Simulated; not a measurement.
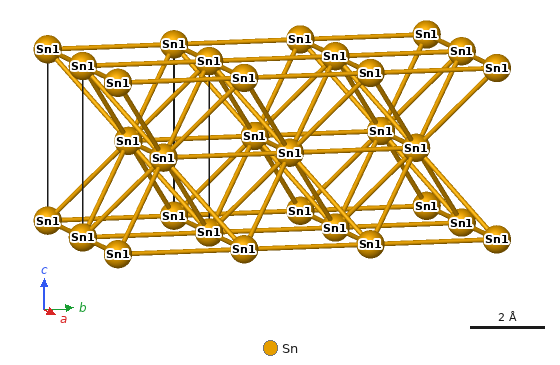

The starting point is a symmetric starting cell of Sn. A ball-and-stick model of the conventional cell (2 times the calculation's cell), repeated 2 × 3 × 1 with one cell outlined, seen slightly off an axis. Lengths and directions refer to the drawn axes.

Method: DFT PBEsol, scalar-relativistic, plane waves, PAW. Settings: plane-wave cutoff 420 eV; k-point mesh 16 × 16 × 16; occupations gaussian; smearing width 0.1 eV; no spin polarisation.

Change: The cell is strained by +4.7 % along b, −3.3 % along a, −5.3 % along c (volume −4.1 %), the atoms keeping their fractional coordinates. No relaxation follows. The starting cell wasn't computed here and needn't be at equilibrium, so the pressure needn't be due to the change alone.

The input:
```yaml
crystal:
  lattice:
    - [-1.669166109, 1.8588734207, 2.2146203248]
    - [1.669166109, -1.8588734207, 2.2146203248]
    - [1.669166109, 1.8588734207, -2.2146203248]
  atoms:
    - { symbol: Sn, position: [0.0, 0.0, 0.0] }
basis:
  ecutwfc: 420
kpoints:
  mp_grid: { grid: [16, 16, 16] }
hamiltonian:
  xc: pbesol
scf:
  occupations: { method: gaussian, width: 0.1 }
output:
  forces: true
  stress: true
  eigenvalues: true
```

Command:
```bash
dft run input.yaml --threads 1 --pin off --max-ram 1331MiB --backend cpu --events-out ev --progress --plain --runs-dir out
```

Predict the response.

Near-neighbour distances before and after: Sn–Sn 3.551 → 3.718 Å, Sn–Sn 3.453 → 3.338 Å, Sn–Sn 3.406 → 3.339 Å. The space group stays Immm (No. 71). The pressure is −1.8 GPa (not all of it need come from the change, since the unchanged cell can be under pressure at this level too). The principal stresses (compression positive) are −0.8 GPa along a and −2.3 GPa across it. All forces vanish by symmetry.

Drawn alike, the variant:

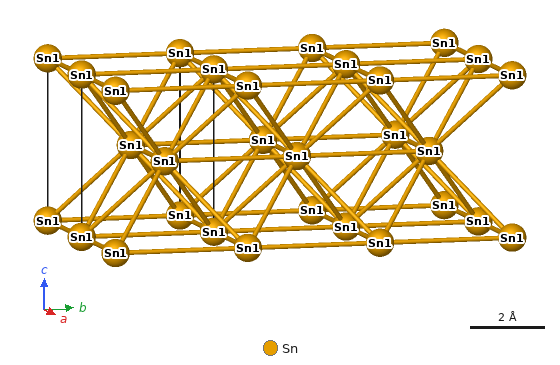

The PBEsol single point behind this took 11 s (wall time) on one thread (processor not recorded). The program was a development build.
